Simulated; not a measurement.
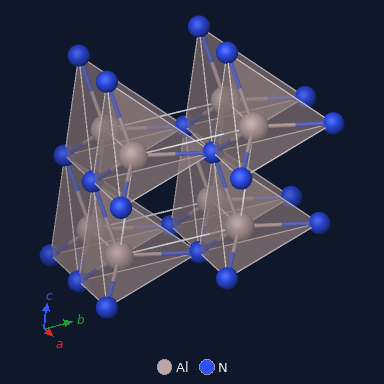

System: substitution (removed Al, added B) in AlN. The picture shows the cell.

Structure:
```xyz
2
Lattice="0.0000 2.2016 2.2016 2.2016 0.0000 2.2016 2.2016 2.2016 0.0000" Properties=species:S:1:pos:R:3 pbc="T T T"
Al    0.0000    0.0000    0.0000
N     3.3024    3.3024    3.3024
```

Computed with an electronic-structure code: charge states of a point defect in a periodic supercell, each relaxed, energies over the elements' standard states with the Fermi level at the host's valence band top, point-charge and potential alignment terms added, no band filling term, levels over that top; plane waves with PAW datasets; energies extrapolated to zero smearing. Level: PBE, allowed.

- host atoms in supercell: 32
- wave cutoff: 420 eV
- k mesh: 2×2×2
- occupations: Gaussian
- smearing width: 0.01 eV
- k shift: (0.5, 0.5, 0.5) (mesh steps)
- start displacement: 0.05 Å
- defect kind: substitution
- removed element: Al
- added element: B
- defect place: (0, 0, 0) (fraction of the host cell vector)
- host gap: 3.312 eV
- static dielectric xx yy zz: (8.66, 8.66, 8.66)

What does the calculation give for the formation energy of each charge state against the Fermi level?

Of the charges run, 0 is the lowest at every Fermi level in the gap, so no transition level between them lies inside it. Of the charges run, the lowest is 0 at the valence band top, 0 at mid-gap and 0 at the conduction band bottom, 3.31 eV higher. With the Fermi level at mid-gap the formation energy is 2.3 eV against the elements' standard states.

```
charge  formation energy with the Fermi level at the valence band top (eV)
    +1                                                                2.57
     0                                                                2.31
    -1                                                                6.82
```

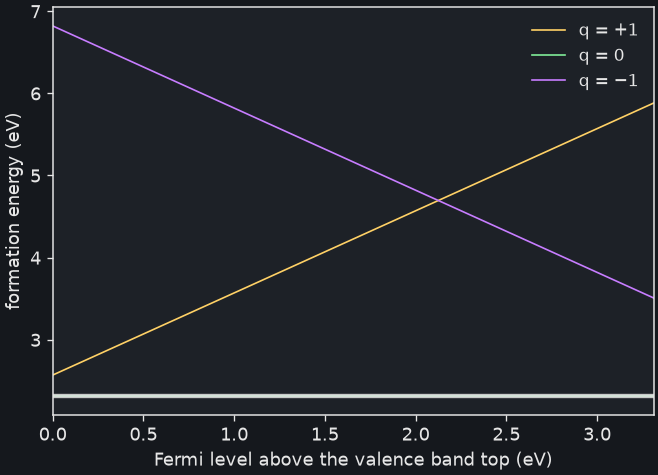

The thick line follows the lowest charge state; the axis spans the host's computed gap.

Limits of the calculation: charged cell in a neutralising background; coarse k mesh; fractional moment from partly filled bands; narrow smearing for a metal; potential alignment in doubt; random start near the defect, other minima possible; small supercell; starting moments lost.

Wall time of the runs with 32 atoms in the input: PBE single point, 1.1 s on 4 threads of AMD EPYC 9R45 (Zen 5); PBE relaxation (3 runs), 12 to 54 s each on 4 threads of Intel Xeon 6975P-C (Granite Rapids). Launch command: `dft run input.yaml --threads 4 --pin off --max-ram 10240MiB --backend cpu --events-out ev --progress --plain --runs-dir out`. Each time covers all that its run computed. The machines were shared with other jobs. The program was a development build.
